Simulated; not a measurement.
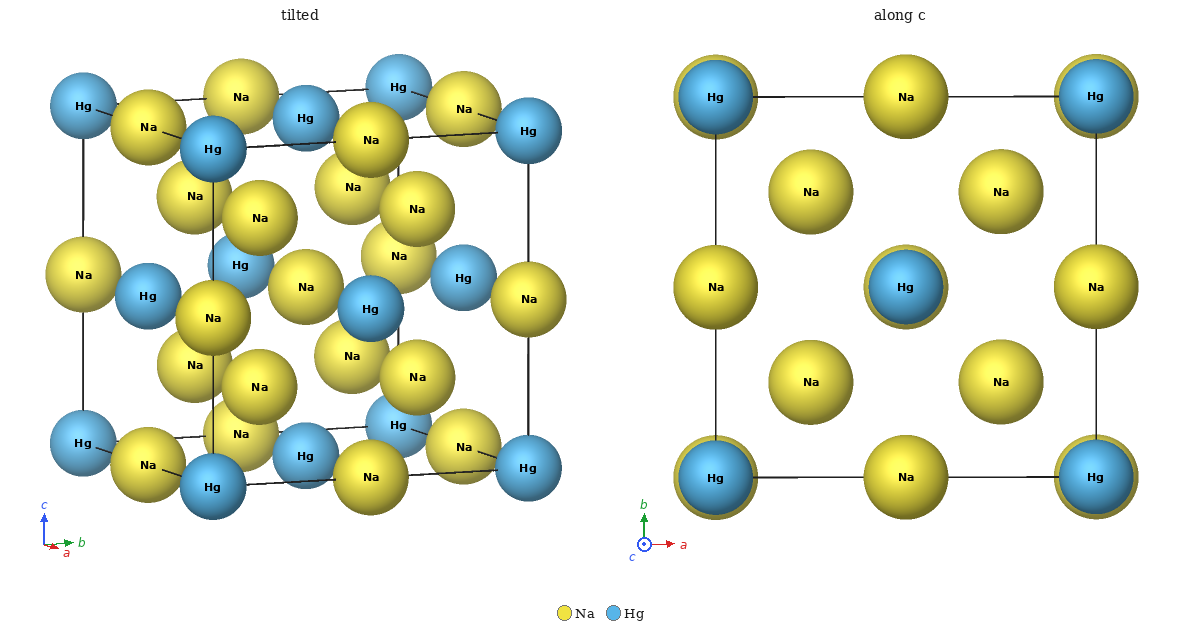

An orthographic spheres-only view of the structure, slightly off an axis and along the c axis. The wireframe shows the drawn cell (a repeat of the simulation cell).

State composition, symmetry and coordination.

Its composition is Na₃Hg. Strictly the space group is R-3m (No. 166, within 0.01 Å). It is a distorted form of a face-centred cubic structure, space group Fm-3m (No. 225) within 0.25 Å: D0₃ (BiF₃ or Fe₃Al type). The cell has 16 atoms, namely 12 Na, 4 Hg. Each Hg is bonded to eight Na in a cubic arrangement.

It derives from a structure listed in the Materials Project. Earlier steps of the study may have refined or changed the cell and positions. The program was used for an electronic-structure calculation on it.

A run of the r2SCAN single point behind this (4 atoms in its input) took 21 s of wall time on 4 threads of Intel Xeon at 2.7 GHz, with a peak memory of 0.81 GiB. The host was shared, and the program was a development build.
